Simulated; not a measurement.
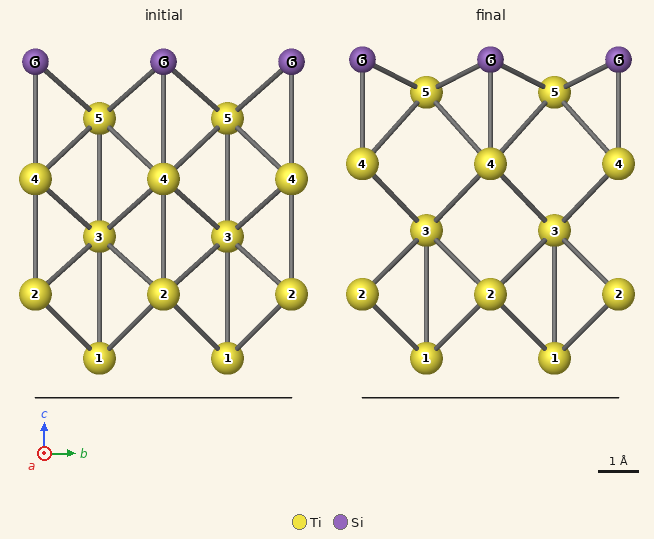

The structure of a slab of composition Ti₅Si (cut from the Im-3m phase) before (left) and after (right) a constrained relaxation, at one scale.

Style: ball-and-stick. Shown: the 2 × 2 repeat of the cell, outlined in the plane, without the vacuum, along the a axis.

Case: Si put over a Ti atom of a lower plane. The slab is the (1 0 0) face of Ti with Si on it. 2 atoms are held fixed.

Computed with DFT r2SCAN, scalar-relativistic, plane waves, PAW. Set-up: plane-wave cutoff 500 eV; k-point mesh 9 × 9 × 1; occupations gaussian; smearing width 0.1 eV; no spin polarisation; dipole correction; atoms relaxed in a fixed cell; force threshold 0.03 eV/Å; at most 70 steps.

### Summarise the run.

The energy falls by 0.508 eV per cell of the calculation in 6 accepted moves (7 points after the start). The largest force component left free by the constraints goes from 1.4 to 0.0082 eV/Å. 1 step only repeated the SCF at the same geometry. The atom that moves furthest is Ti5 (0.66 Å along the normal (+c)). Largest moves by element: Ti 0.66 Å, Si 0.05 Å. The cell doesn't change. Near-neighbour distances that change, for instance: Ti3–Ti5 2.998 → 3.510 Å, Ti2–Ti4 2.928 → 3.314 Å, Ti4–Si6 2.979 → 2.646 Å, Ti5–Si6 2.713 → 2.444 Å. Bond angles that change, for instance: Ti5–Si6–Ti5 115.9° → 140.3°, Ti4–Si6–Ti5 57.9° → 70.2°, Ti5–Si6–Ti5 73.6° → 83.4°. The run took 2.9 min on 2 threads of Arm Neoverse V1, with other jobs on the host, peak memory 0.97 GiB.

Limits of the set-up: the periodic images lie only 3.3 Å apart, so the values are limited by the cell's size.
